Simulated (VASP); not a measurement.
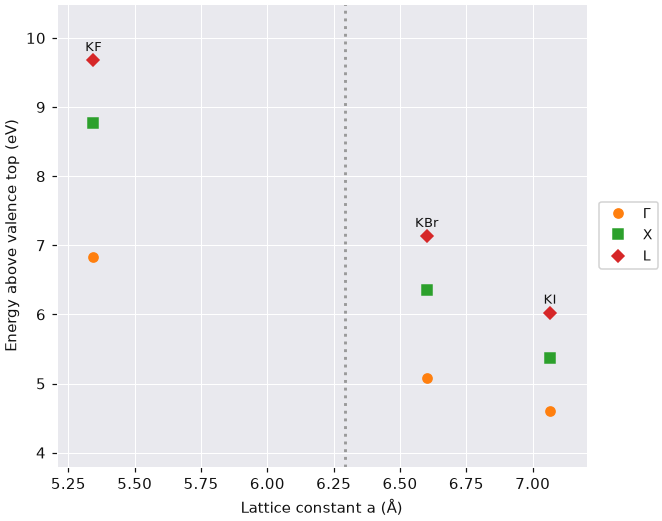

Lowest conduction level at each named k point, counted from the valence-band top at Γ, for four rocksalt crystals against the lattice constant, each in its database cell. All by VASP with r2SCAN, without spin-orbit coupling, no moments; potentials: VASP PAW PBE potentials, release 64 (K_sv, F) (KF); VASP PAW PBE potentials, release 64 (K_sv, Cl) (KCl); VASP PAW PBE potentials, release 64 (Br, K_sv) (KBr); VASP PAW PBE potentials, release 64 (I, K_sv) (KI).

| compound | a (Å) | k mesh | Γ (eV) | X (eV) | L (eV) |
| --- | --- | --- | --- | --- | --- |
| KF | 5.344 | 10×10×10 | 6.83 | 8.76 | 9.68 |
| KBr | 6.600 | 8×8×8 | 5.08 | 6.36 | 7.13 |
| KI | 7.066 | 8×8×8 | 4.61 | 5.37 | 6.02 |

KCl (a = 6.293 Å, dotted line) is left out. Estimate its value at Γ.

Answer. A straight line through the other values at Γ gives 5.56 eV. The run gives 5.83 eV at Γ, 7.03 eV at X and 8.13 eV at L, so the line misses by 0.27 eV: a straight line in the lattice constant doesn't capture this level.

With the valence top at Γ, which of these have their lowest conduction level there too?

Answer. KF, KCl, KBr and KI (direct among these points).

The PAW data sets were made with another functional. LDA, GGA and most meta-GGA functionals understate gaps. Spin-orbit coupling is left out, which matters for I and Br. The cells aren't all at rest for this functional, so they lie at different pressures.

Time and hardware: 4 timed runs behind this (r2SCAN band structure; inputs of 2 atoms) took 2.8 to 16 min of wall time each, on one MPI rank of various AMD EPYC and Intel Xeon processors. Launch command: `mpirun -np 1 vasp_std > vasp.out`. The hosts were shared with other jobs.
